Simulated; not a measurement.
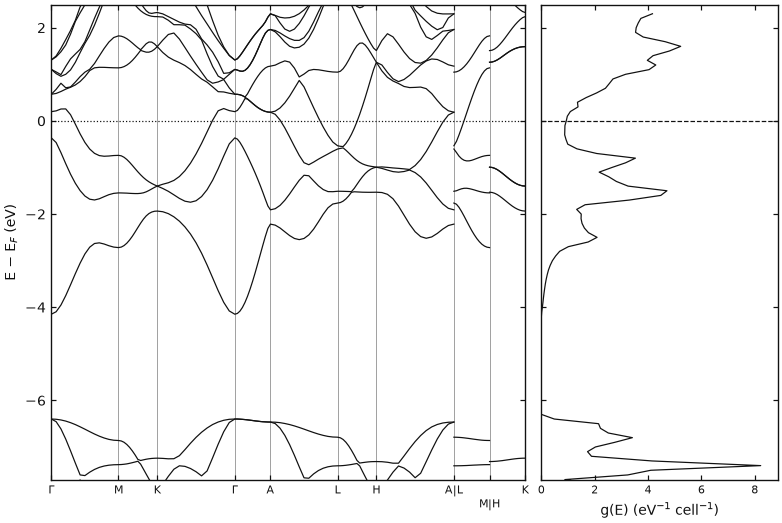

Band structure and density of states. Energies are counted from the Fermi level.

Question: Which system does the plot belong to?
A. InSe, space group C2/m (No. 12), 4 atoms in the cell; PBE+D3(BJ)
B. CsBrF₆, space group R-3 (No. 148), 8 atoms in the cell; PBE+SOC
C. Al₃Cu, space group P4/mmm (No. 123), 4 atoms in the cell; PBEsol
D. Ti₂O, space group P-3m1, 3 atoms in the cell; r2SCAN

Answer: D. A metal: 2 bands cross the Fermi level along this path. The last band that the electron count would fill rises to 0.48 eV above the Fermi level between Γ and A, leaving holes there, and the next band dips to 0.55 eV below it between L and H, holding electrons: an overlap of 1.03 eV. Bands cross the Fermi level on Γ–M, K–Γ, A–L, L–H, H–A and L–M, and not on M–K, Γ–A and H–K. A hexagonal (primitive) lattice: the path Γ–M–K–Γ–A–L–H–A|L–M|H–K runs through the special points of its Brillouin zone.

Computed with an electronic-structure code: DFT r2SCAN, scalar-relativistic, plane waves, PAW, no spin polarisation, 18×18×10 k mesh, 500 eV cutoff, Gaussian smearing of 0.1 eV.

Cost: 4 timed runs behind this (inputs of 3 to 8 atoms) took 92 s to 3.2 min of wall time each, on 1 to 2 threads of various Arm Neoverse and Intel Xeon processors. The hosts were shared, so the times are rough. The program was a development build.
